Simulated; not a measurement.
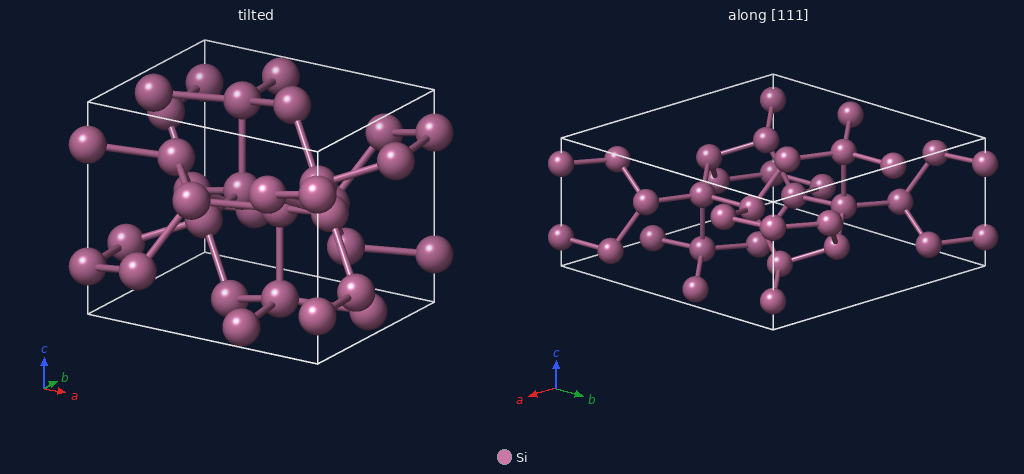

An orthographic ball-and-stick view of the structure, slightly off an axis and along [111]. The conventional unit cell is drawn as a box. Cell: a = 9.401 Å, b = 9.401 Å, c = 5.757 Å, α = 90.00°, β = 90.00°, γ = 120.00°.

Caption:

- The element is silicon.
- The structure has R3 (No. 146) symmetry and a rhombohedral (trigonal R) lattice.
- The cell holds 24 atoms.
- Si is surrounded by four Si at about 2.3 to 2.5 Å.
- The bonds build a three-dimensional framework.

Origin of the cell: a structure as deposited in the Crystallography Open Database. The cell was then strained or its atoms displaced on purpose. It was run through an electronic-structure code as a DFT input.

The r2SCAN single point behind this (8 atoms in its input) needed 51 s of wall time on 2 threads of AMD EPYC 7R43 (Zen 3), with a peak memory of 0.86 GiB. The host was shared, so the time is rough. The program was a development build.
